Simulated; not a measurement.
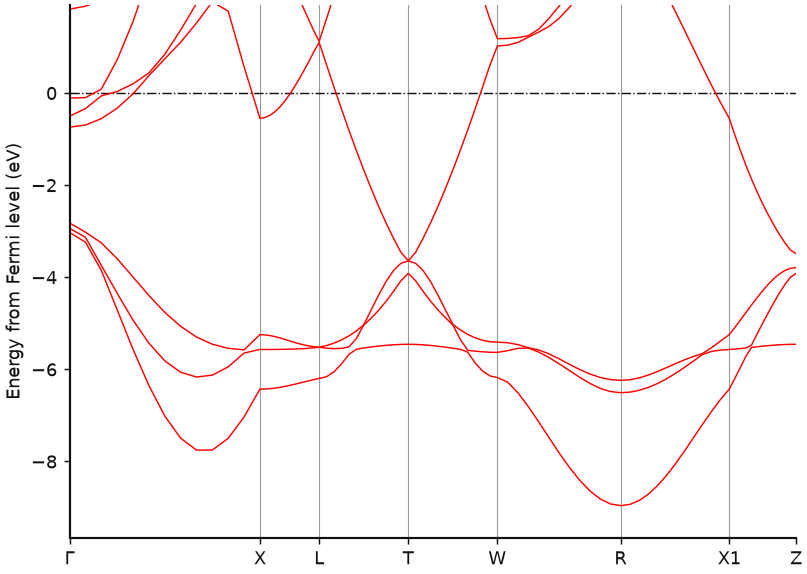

Band structure. Energies are counted from the Fermi level. The path runs straight from each named point to the next.

### Which system does the plot belong to?
A. YbS, space group I4/mmm (No. 139), 2 atoms in the primitive cell, strain xy of −0.04 (a = 3.854 Å, c = 5.677 Å (tetragonal axes)); PBEsol
B. CuO, space group Cc (No. 9), 4 atoms in the primitive cell (a = 2.90 Å, b = 2.90 Å, c = 5.13 Å, α = 97.78°, β = 97.78°, γ = 72.32°); PBEsol+U
C. HfN, space group Immm (No. 71), 2 atoms in the primitive cell, strain shear xy of −0.04 (a = 3.19 Å, b = 3.19 Å, c = 3.13 Å, α = 60.66°, β = 60.66°, γ = 61.32°); PBEsol

C. A metal: 3 bands cross the Fermi level along this path. Bands cross the Fermi level on Γ–X, X–L, L–T, T–W and R–X1, and not on W–R and X1–Z. At W the nearest levels lie 5.41 eV below and 1.02 eV above the Fermi level.

Method: PBEsol, all-electron LAPW, no spin polarisation, no spin-orbit coupling, 10×10×10 k mesh, Fermi-Dirac smearing of 0.05 eV.

Spin-orbit coupling is left out, which matters for Hf. Bands are joined in order of energy, so crossings between the computed points show as kinks or gaps. In reduced coordinates of the cell that was run, X is (−0.37, −0.37, −0.74), L is (−0.49, −0.25, −0.74), T is (−0.5, 0, −0.5), W is (−0.25, 0.25, −0.5), R is (0, 0, −0.5), X1 is (0.37, 0.37, −0.26) and Z is (0.5, 0.5, 0).

Cost: 3 timed runs behind this (inputs of 2 to 4 atoms) took 41 to 74 s of wall time each, on 1 to 2 threads of various AMD EPYC and Arm Neoverse processors. Launch command of the longest: `dft run input.yaml --threads 2 --pin off --max-ram 8192MiB --backend cpu --events-out ev --progress --plain --runs-dir out`. The hosts were shared, and the program was a development build.
